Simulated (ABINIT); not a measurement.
**Phonon calculation of NiO (part 3 of 3)**

The same run, continued: NiO (Fm-3m, 2 atoms in the cell); Kohn-Sham DFT of a periodic cell, PBEsol, PseudoDojo NC SR PBEsol v0.4.1 standard, spin-polarised (ABINIT 10.8.3); cutoff 1224.51 eV, 6×6×6 k-mesh, fermi-dirac of 0.05 eV, collinear spins. The structure derives from an entry of the Crystallography Open Database.

Geometry of the input (Å; fractional positions):
```
0.0000  2.0859  2.0859
2.0859  0.0000  2.0859
2.0859  2.0859  0.0000
Ni 0.0000  0.0000  0.0000
O  0.5000  0.5000  0.5000
```

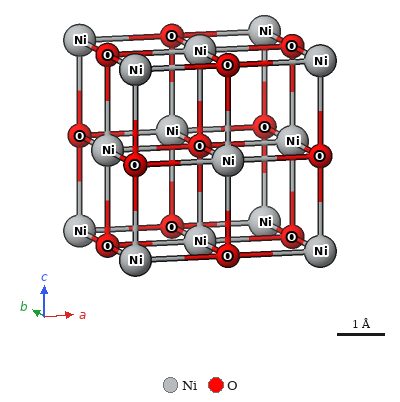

*The input geometry (ball-and-stick view of the cell 4 times as large as that of the calculation, set on its symmetry axes, seen slightly off an axis).*

Output, continued:
```
 Real(R)+Recip(G) space primitive vectors, cartesian coordinates (Bohr,Bohr^-1):
 R(1)=  0.0000000  3.9417828  3.9417828  G(1)= -0.1268462  0.1268462  0.1268462
 R(2)=  3.9417828  0.0000000  3.9417828  G(2)=  0.1268462 -0.1268462  0.1268462
 R(3)=  3.9417828  3.9417828  0.0000000  G(3)=  0.1268462  0.1268462 -0.1268462
 Unit cell volume ucvol=  1.2249210E+02 bohr^3
 Angles (23,13,12)=  6.00000000E+01  6.00000000E+01  6.00000000E+01 degrees
 setup1 : take into account q-point for computing boxcut.

 getcut: wavevector=  0.0000  0.0000  0.0000  ngfft=  36  36  36
         ecut(hartree)=     45.000   => boxcut(ratio)=   2.13857
--------------------------------------------------------------------------------

 ==>  initialize data related to q vector <==

 The list of irreducible perturbations for this q vector is:
    1)    idir= 1    ipert=   1
    2)    idir= 1    ipert=   2

================================================================================

 The perturbation idir=   2  ipert=   1 is
 symmetric of a previously calculated perturbation.
 So, its SCF calculation is not needed.

 The perturbation idir=   3  ipert=   1 is
 symmetric of a previously calculated perturbation.
 So, its SCF calculation is not needed.

 The perturbation idir=   2  ipert=   2 is
 symmetric of a previously calculated perturbation.
 So, its SCF calculation is not needed.

 The perturbation idir=   3  ipert=   2 is
 symmetric of a previously calculated perturbation.
 So, its SCF calculation is not needed.

--------------------------------------------------------------------------------
 Perturbation wavevector (in red.coord.)   0.000000  0.000000  0.000000
 Perturbation : displacement of atom   1   along direction   1
 Found     4 symmetries that leave the perturbation invariant.
 symkpt : the number of k-points, thanks to the symmetries,
 is reduced to   126 .

--------------------------------------------------------------------------------

--------------------------------------------------------------------------------

 dfpt_looppert : total number of electrons, from k and k+q
  fully or partially occupied states are    2.400000E+01 and    2.400000E+01.
 Initialisation of the first-order wave-functions :
  ireadwf=   0

--- !BeginCycle
iteration_state: {dtset: 2, }
solver: {iscf: 7, nstep: 80, nline: 4, wfoptalg: 0, }
tolerances: {tolvrs: 1.00E-08, }
...

     iter   2DEtotal(Ha)        deltaE(Ha) residm    vres2    difmagsph maxmagsph
-ETOT  1   43.864120162335     -1.457E+04 1.829E+01 1.297E+05 7.083E-05 7.083E-05
 ETOT  2   3.2975113744947     -4.057E+01 1.263E-01 9.130E+03 1.138E-04 4.301E-05
 ETOT  3   1.2830368523033     -2.014E+00 2.487E-02 5.617E+02 1.042E-03 9.986E-04
 ETOT  4   1.2021405036108     -8.090E-02 3.325E-03 4.611E+01 3.816E-03 2.818E-03
 ETOT  5   1.1951208522156     -7.020E-03 3.693E-04 2.954E+00 1.279E-02 9.968E-03
 ETOT  6   1.1968382874516      1.717E-03 4.041E-05 1.152E+01 3.586E-02 2.589E-02
 ETOT  7   1.1945745854906     -2.264E-03 2.410E-06 3.466E-02 2.768E-02 1.797E-03
 ETOT  8   1.1945680092982     -6.576E-06 1.744E-07 5.494E-04 1.164E-03 6.330E-04
 ETOT  9   1.1945680210270      1.173E-08 8.861E-09 2.571E-04 1.833E-04 8.163E-04
 ETOT 10   1.1945678669768     -1.541E-07 1.407E-09 1.885E-05 1.034E-04 9.197E-04
 ETOT 11   1.1945678548514     -1.213E-08 1.139E-10 3.157E-06 1.772E-04 1.097E-03
 ETOT 12   1.1945678522448     -2.607E-09 1.263E-11 3.145E-06 1.846E-04 1.282E-03
 ETOT 13   1.1945678496637     -2.581E-09 1.338E-12 3.786E-06 1.474E-04 1.429E-03
 ETOT 14   1.1945678570324      7.369E-09 2.658E-12 1.571E-06 5.294E-04 8.996E-04
 ETOT 15   1.1945678624930      5.461E-09 8.222E-12 7.648E-09 9.037E-04 4.721E-06

 At SCF step   15       vres2   =  7.65E-09 < tolvrs=  1.00E-08 =>converged.
 Integrated electronic and magnetization densities in atomic spheres:
 ------------------------------------------------------------------------------------------------------------
 Radius=ratsph(iatom), smearing ratsm=  0.0000. Diff(up-dn)=approximate z local magnetic moment.
    Atom    Radius    up_density   dn_density  Total(up+dn)  Diff(up-dn)
    1 Ni   2.00000     0.000002    -0.000003     -0.000001     0.000004
    2  O   2.00000     0.000002    -0.000003     -0.000001     0.000005
 ------------------------------------------------------------------------------------------------------------
  Sum:                 0.000004    -0.000005     -0.000002     0.000009
 Total magnetization (from the atomic spheres):                0.000009
 Total magnetization (exact up - dn):                          0.000011

================================================================================

 ----iterations are completed or convergence reached----

 Mean square residual over all n,k,spin=   51.612E-14; max=  82.218E-13

 2DEtotal=    0.1194567862E+01 Ha. Also 2DEtotal=    0.325058475033E+02 eV
    (2DErelax=   -1.4612878267E+04 Ha. 2DEnonrelax=    1.4614072835E+04 Ha)
    (  non-var. 2DEtotal :    1.1945945467E+00 Ha)

--------------------------------------------------------------------------------
 Perturbation wavevector (in red.coord.)   0.000000  0.000000  0.000000
 Perturbation : displacement of atom   2   along direction   1
 Found     4 symmetries that leave the perturbation invariant.
 symkpt : the number of k-points, thanks to the symmetries,
 is reduced to   126 .

--------------------------------------------------------------------------------

--------------------------------------------------------------------------------

 dfpt_looppert : total number of electrons, from k and k+q
  fully or partially occupied states are    2.400000E+01 and    2.400000E+01.
 Initialisation of the first-order wave-functions :
  ireadwf=   0

--- !BeginCycle
iteration_state: {dtset: 2, }
solver: {iscf: 7, nstep: 80, nline: 4, wfoptalg: 0, }
tolerances: {tolvrs: 1.00E-08, }
...

     iter   2DEtotal(Ha)        deltaE(Ha) residm    vres2    difmagsph maxmagsph
-ETOT  1   7.9976190518787     -1.758E+03 3.925E+00 2.905E+04 3.781E-06 3.781E-06
 ETOT  2   1.8606437088306     -6.137E+00 1.908E-01 2.771E+03 8.421E-05 8.266E-05
 ETOT  3   1.2177895082086     -6.429E-01 1.218E-02 1.015E+02 3.261E-04 2.434E-04
 ETOT  4   1.1981651149044     -1.962E-02 6.995E-04 4.672E+00 1.096E-03 8.521E-04
 ETOT  5   1.1974715612309     -6.936E-04 6.891E-05 2.569E-01 3.180E-03 2.328E-03
 ETOT  6   1.1976388845328      1.673E-04 6.529E-06 1.080E+00 1.041E-02 8.080E-03
 ETOT  7   1.1974280913791     -2.108E-04 6.020E-07 9.985E-03 8.688E-03 6.071E-04
 ETOT  8   1.1974261980817     -1.893E-06 8.774E-08 2.722E-04 6.554E-04 4.829E-05
 ETOT  9   1.1974261747900     -2.329E-08 5.936E-09 9.238E-05 7.495E-06 4.080E-05
 ETOT 10   1.1974261282225     -4.657E-08 3.395E-10 1.683E-05 4.963E-06 4.576E-05
 ETOT 11   1.1974261176947     -1.053E-08 5.671E-11 2.259E-07 6.374E-06 5.214E-05
 ETOT 12   1.1974261176328     -6.162E-11 2.428E-12 2.153E-08 9.517E-06 6.165E-05
 ETOT 13   1.1974261176442      1.137E-11 2.715E-13 1.444E-08 9.971E-06 7.162E-05
 ETOT 14   1.1974261176283     -1.592E-11 1.144E-14 9.813E-09 9.032E-06 8.066E-05

 At SCF step   14       vres2   =  9.81E-09 < tolvrs=  1.00E-08 =>converged.
 Integrated electronic and magnetization densities in atomic spheres:
 ------------------------------------------------------------------------------------------------------------
 Radius=ratsph(iatom), smearing ratsm=  0.0000. Diff(up-dn)=approximate z local magnetic moment.
    Atom    Radius    up_density   dn_density  Total(up+dn)  Diff(up-dn)
    1 Ni   2.00000     0.000038    -0.000042     -0.000004     0.000081
    2  O   2.00000     0.000010    -0.000008      0.000002     0.000018
 ------------------------------------------------------------------------------------------------------------
  Sum:                 0.000049    -0.000050     -0.000002     0.000099
 Total magnetization (from the atomic spheres):                0.000099
 Total magnetization (exact up - dn):                          0.000101

================================================================================

 ----iterations are completed or convergence reached----

 Mean square residual over all n,k,spin=   36.874E-17; max=  11.444E-15

 2DEtotal=    0.1197426118E+01 Ha. Also 2DEtotal=    0.325836245878E+02 eV
    (2DErelax=   -1.7652401043E+03 Ha. 2DEnonrelax=    1.7664375305E+03 Ha)
    (  non-var. 2DEtotal :    1.1974270143E+00 Ha)

================================================================================

 ---- first-order wavefunction calculations are completed ----

 ==> Compute Derivative Database <==

  Dynamical matrix, in cartesian coordinates,
   if specified in the inputs, asr has been imposed
     j1       j2             matrix element
  dir pert dir pert     real part    imaginary part

   1    1   1    1         0.0384654195         0.0000000000
   1    1   1    2        -0.0384654195         0.0000000000

   2    1   2    1         0.0384654195         0.0000000000
   2    1   2    2        -0.0384654195         0.0000000000

   3    1   3    1         0.0384654195         0.0000000000
   3    1   3    2        -0.0384654195         0.0000000000

   1    2   1    1        -0.0384650354         0.0000000000
   1    2   1    2         0.0384650354         0.0000000000

   2    2   2    1        -0.0384650354         0.0000000000
   2    2   2    2         0.0384650354         0.0000000000

   3    2   3    1        -0.0384650354         0.0000000000
   3    2   3    2         0.0384650354         0.0000000000

  Phonon wavevector (reduced coordinates) :  0.00000  0.00000  0.00000
 Phonon energies in Hartree :
   0.000000E+00  0.000000E+00  0.000000E+00  1.295535E-03  1.295535E-03
   1.295535E-03
 Phonon frequencies in cm-1    :
   0.000000E+00  0.000000E+00  0.000000E+00  2.843370E+02  2.843370E+02
   2.843370E+02

== END DATASET(S) ==============================================================
================================================================================

 -outvars: echo values of variables after computation  --------
            acell      1.0000000000E+00  1.0000000000E+00  1.0000000000E+00 Bohr
           etotal1    -1.8409010251E+02
           etotal2     1.1974261176E+00
            fcart1    -0.0000000000E+00 -0.0000000000E+00 -0.0000000000E+00
                      -0.0000000000E+00 -0.0000000000E+00 -0.0000000000E+00
            fcart2     0.0000000000E+00  0.0000000000E+00  0.0000000000E+00
                       0.0000000000E+00  0.0000000000E+00  0.0000000000E+00
            rprim      0.0000000000E+00  3.9417828252E+00  3.9417828252E+00
                       3.9417828252E+00  0.0000000000E+00  3.9417828252E+00
                       3.9417828252E+00  3.9417828252E+00  0.0000000000E+00
           strten1     4.2717833076E-04  4.2717833076E-04  4.2717833076E-04
                       0.0000000000E+00  0.0000000000E+00  0.0000000000E+00
           strten2     0.0000000000E+00  0.0000000000E+00  0.0000000000E+00
                       0.0000000000E+00  0.0000000000E+00  0.0000000000E+00
           xangst      0.0000000000E+00  0.0000000000E+00  0.0000000000E+00
                       2.0859016400E+00  2.0859016400E+00  2.0859016400E+00
             xred      0.0000000000E+00  0.0000000000E+00  0.0000000000E+00
                       5.0000000000E-01  5.0000000000E-01  5.0000000000E-01
 Calculation completed.
```

File anaddb.abo:
```
.Version 10.8.3 of ANADDB
================================================================================

 -outvars_anaddb: echo values of input variables ----------------------

 Miscellaneous information :
       eivec         1
         asr         2
      chneut         0
 First list of wavevector (reduced coord.) :
       nph1l         1
       qph1l
                     0.00000000E+00  0.00000000E+00  0.00000000E+00    1.000E+00

================================================================================

 read the DDB information and perform some checks

  ==== Info on the Cryst% object ====
 Real(R)+Recip(G) space primitive vectors, cartesian coordinates (Bohr,Bohr^-1):
 R(1)=  0.0000000  3.9417828  3.9417828  G(1)= -0.1268462  0.1268462  0.1268462
 R(2)=  3.9417828  0.0000000  3.9417828  G(2)=  0.1268462 -0.1268462  0.1268462
 R(3)=  3.9417828  3.9417828  0.0000000  G(3)=  0.1268462  0.1268462 -0.1268462
 Unit cell volume ucvol=  1.2249210E+02 bohr^3
 Angles (23,13,12)=  6.00000000E+01  6.00000000E+01  6.00000000E+01 degrees
 Time-reversal symmetry is present
 Reduced atomic positions [iatom, xred, symbol]:
    1)    0.0000000  0.0000000  0.0000000  Ni
    2)    0.5000000  0.5000000  0.5000000   O

 DDB file with 3 blocks has been read.

================================================================================

 Treat the first list of vectors

  Phonon wavevector (reduced coordinates) :  0.00000  0.00000  0.00000
 Phonon energies in Hartree :
   0.000000E+00  0.000000E+00  0.000000E+00  1.295535E-03  1.295535E-03
   1.295535E-03
 Phonon frequencies in cm-1    :
   0.000000E+00  0.000000E+00  0.000000E+00  2.843370E+02  2.843370E+02
   2.843370E+02

 Eigendisplacements
 (will be given, for each mode : in cartesian coordinates
   for each atom the real part of the displacement vector,
   then the imaginary part of the displacement vector - absolute values smaller than 1.0d-7 are set to zero)
  Mode number    1   Energy    0.000000E+00
 Attention : low frequency mode.
   (Could be unstable or acoustic mode)
   1  0.00000000E+00  0.00000000E+00  2.71012922E-03
      0.00000000E+00  0.00000000E+00  0.00000000E+00
   2  0.00000000E+00  0.00000000E+00  2.71014275E-03
      0.00000000E+00  0.00000000E+00  0.00000000E+00
  Mode number    2   Energy    0.000000E+00
 Attention : low frequency mode.
   (Could be unstable or acoustic mode)
   1  0.00000000E+00  2.71012922E-03  0.00000000E+00
      0.00000000E+00  0.00000000E+00  0.00000000E+00
   2  0.00000000E+00  2.71014275E-03  0.00000000E+00
      0.00000000E+00  0.00000000E+00  0.00000000E+00
  Mode number    3   Energy    0.000000E+00
 Attention : low frequency mode.
   (Could be unstable or acoustic mode)
   1  2.71012922E-03  0.00000000E+00  0.00000000E+00
      0.00000000E+00  0.00000000E+00  0.00000000E+00
   2  2.71014275E-03  0.00000000E+00  0.00000000E+00
      0.00000000E+00  0.00000000E+00  0.00000000E+00
  Mode number    4   Energy    1.295535E-03
   1  0.00000000E+00  3.83701645E-07 -1.41501793E-03
      0.00000000E+00  0.00000000E+00  0.00000000E+00
   2 -3.04844781E-07 -1.40751135E-06  5.19063140E-03
      0.00000000E+00  0.00000000E+00  0.00000000E+00
  Mode number    5   Energy    1.295535E-03
   1  0.00000000E+00  1.41501794E-03  3.83704090E-07
      0.00000000E+00  0.00000000E+00  0.00000000E+00
   2 -1.52676169E-07 -5.19063140E-03 -1.40752032E-06
      0.00000000E+00  0.00000000E+00  0.00000000E+00
  Mode number    6   Energy    1.295535E-03
   1  1.41501798E-03  0.00000000E+00  0.00000000E+00
      0.00000000E+00  0.00000000E+00  0.00000000E+00
   2 -5.19063158E-03  1.52758827E-07 -3.04803369E-07
      0.00000000E+00  0.00000000E+00  0.00000000E+00

 Analysis of degeneracies and characters (maximum tolerance=1.00E-06 a.u.)
 For each vibration mode, or group of modes if degenerate,
 the characters are given for each symmetry operation (see the list in the log file).
 Symmetry characters of vibration mode #   1
       degenerate with vibration modes #   2 to    3
  3.0 -3.0 -1.0  1.0 -1.0  1.0 -1.0  1.0  1.0 -1.0 -1.0  1.0  1.0 -1.0 -1.0  1.0
  0.0 -0.0  0.0 -0.0 -0.0  0.0 -0.0  0.0  1.0 -1.0 -1.0  1.0 -1.0  1.0  1.0 -1.0
  0.0 -0.0 -0.0  0.0 -0.0  0.0  0.0 -0.0  1.0 -1.0  1.0 -1.0 -1.0  1.0 -1.0  1.0
 Symmetry characters of vibration mode #   4
       degenerate with vibration modes #   5 to    6
  3.0 -3.0 -1.0  1.0 -1.0  1.0 -1.0  1.0  1.0 -1.0 -1.0  1.0  1.0 -1.0 -1.0  1.0
  0.0 -0.0 -0.0  0.0  0.0 -0.0 -0.0  0.0  1.0 -1.0 -1.0  1.0 -1.0  1.0  1.0 -1.0
  0.0 -0.0  0.0 -0.0 -0.0  0.0 -0.0  0.0  1.0 -1.0  1.0 -1.0 -1.0  1.0 -1.0  1.0

================================================================================

 anaddb : the run completed successfully.
```

Results in brief:

```csv
quantity,value
outcome,converged
space group (tolerance 0.01 Å),Fm-3m (225)
electrons treated,24
free energy,−5009.3469 eV
Fermi energy,8.763 eV
gap on the k-point mesh,none (metallic)
net moment of the cell,0.64 μB
pressure,−12.57 GPa
largest force (length of the vector),under 0.001 eV/Å
```

Remarks:

Points of doubt noted for this run: k mesh coarse for metal response. The cell is under a tension of 12.6 GPa at this level, so it is not at its volume of zero pressure.

Hardware used: one thread of Arm Neoverse V2. The host was shared with other jobs.
